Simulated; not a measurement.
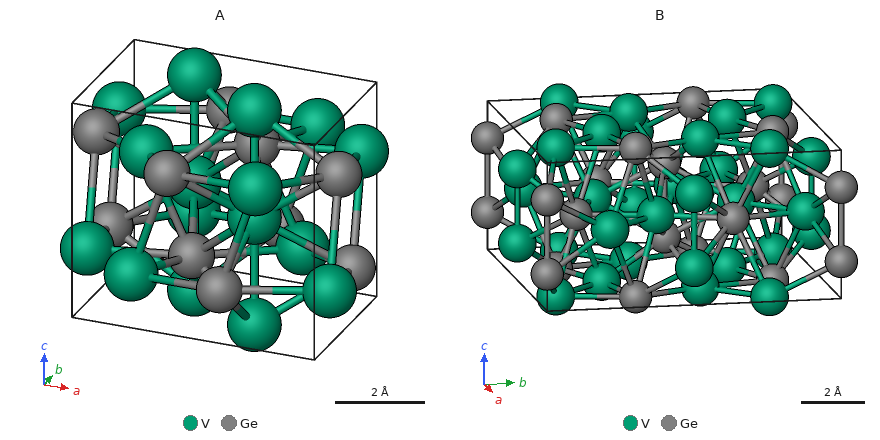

Two structures of V5Ge3, each relaxed to rest (conventional cells in solid outline, small ones repeated, not to one scale). Method: DFT PBE, scalar-relativistic, plane waves, PAW, without spin polarisation.

> Which structures are these?

A: 16 atoms a cell on a primitive hexagonal lattice, P6_3/mcm. B: 32 atoms a cell on a body-centred tetragonal lattice, I4/mcm.

> Which form lies lower?

B is lower, by 59 meV/atom at this level of theory (energies at zero smearing). Volumes: A 14.1, B 13.9 Å³/atom.

Time and hardware: of two timed runs behind this (PBE cell relaxation), the shorter needed 2.9 min of wall time and the longer 3.5 min, on 1 to 4 threads of Intel Xeon 6975P-C (Granite Rapids) or Intel Xeon Platinum 8488C (Sapphire Rapids). Shared hosts; development build.
